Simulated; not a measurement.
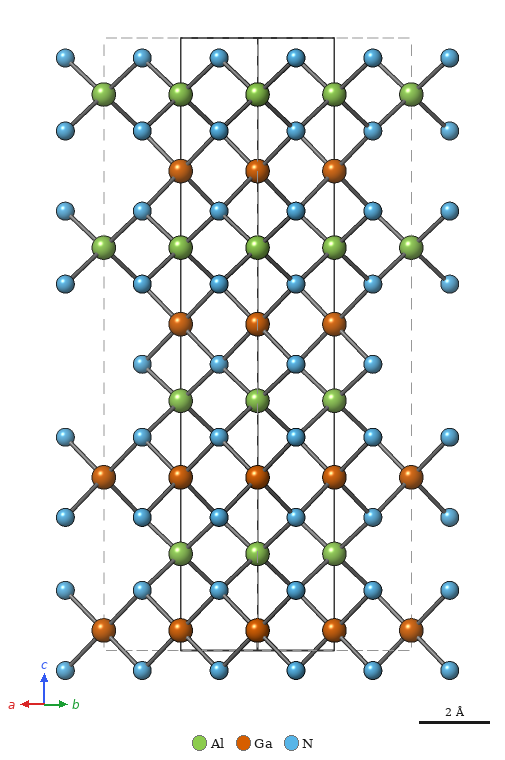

The image is a ball-and-stick drawing of a crystal, viewed along [110]. The structure is repeated 2×2×1 times; solid lines mark one conventional unit cell. A few atoms beyond the faces are included.

Unit-cell dimensions: a = 3.14 Å, b = 3.14 Å, c = 17.70 Å, α = 90.00°, β = 90.00°, γ = 90.00°.

The composition is AlGaN₂.

Q: Identify the Bravais lattice.

A: Body-centred orthorhombic.

Q: What does the coordination shell of N look like?

A: Two Al and two Ga (about 1.9 Å to Al, 2.0 Å to Ga).

Q: To which atoms is each Al bonded?

A: Four N in a tetrahedral arrangement at about 1.9 Å. Some metal-metal contacts may not be counted.

Q: What extended units do the bonds make?

A: The bonds build a three-dimensional framework.

The structure comes from a structure listed in the Materials Project. The cell was then strained or its atoms displaced on purpose. The program was used for an electronic-structure calculation on it.

At this level of theory the run's own cell isn't at rest (compressed, at 7 GPa and forces up to 4.6 eV/Å), so its distances can differ from those at equilibrium, the more so the softer the solid.

The r2SCAN single point behind this (8 atoms in its input) took 32 s of wall time on 2 threads of Arm Neoverse V1, with a peak memory of 0.59 GiB. Command: `dft run input.yaml --threads 2 --pin off --max-ram 5120MiB --backend cpu --events-out ev --progress --plain --runs-dir out`. The host was shared, so the time is rough. The program was a development build.
